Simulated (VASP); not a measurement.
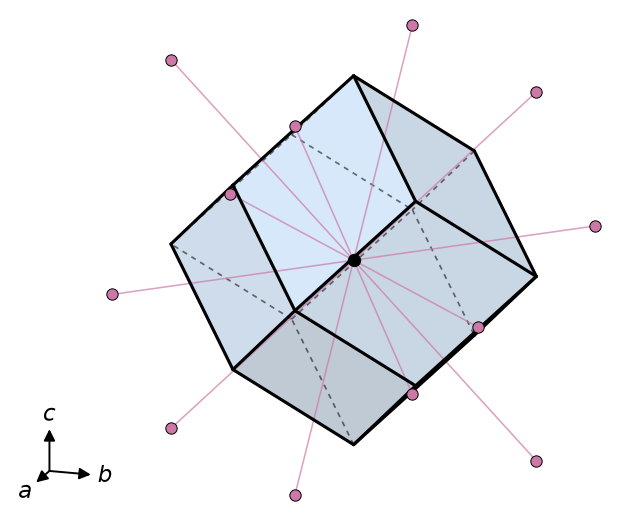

For PbAu₂, the geometry relaxed with VASP, VASP Kohn-Sham DFT of a periodic cell, RPBE, VASP PAW PBE potentials, recommended: the Wigner–Seitz cell of the crystal's lattice, with lines to the lattice points that define its faces. All values are computed from the atomic coordinates in the standard setting (tolerance 0.002 Å).

a = 8.204 Å, b = 8.204 Å, c = 8.204 Å, α = 90.00°, β = 90.00°, γ = 90.00°; space group Fd-3m, No. 227, origin choice 1.

### Which of Fedorov's five parallelohedra is it?

A rhombic dodecahedron: 12 faces (12 with 4 edges), 24 edges, 14 vertices. Its volume is that of the primitive cell, 138.0 Å³.

### Which lattice vectors do the faces bisect?

```csv
example,length (Å),faces,edges of each,area (Å²)
1/2 a + 1/2 b,5.80,12,4,11.9
```

The RPBE cell relaxation behind this (6 atoms in its input) needed 6.7 min of wall time on one MPI rank of Intel Xeon Platinum 8259CL (Skylake/Cascade Lake). Command: `mpirun -np 1 vasp_std > vasp.out`. The host was shared, so the time is rough.
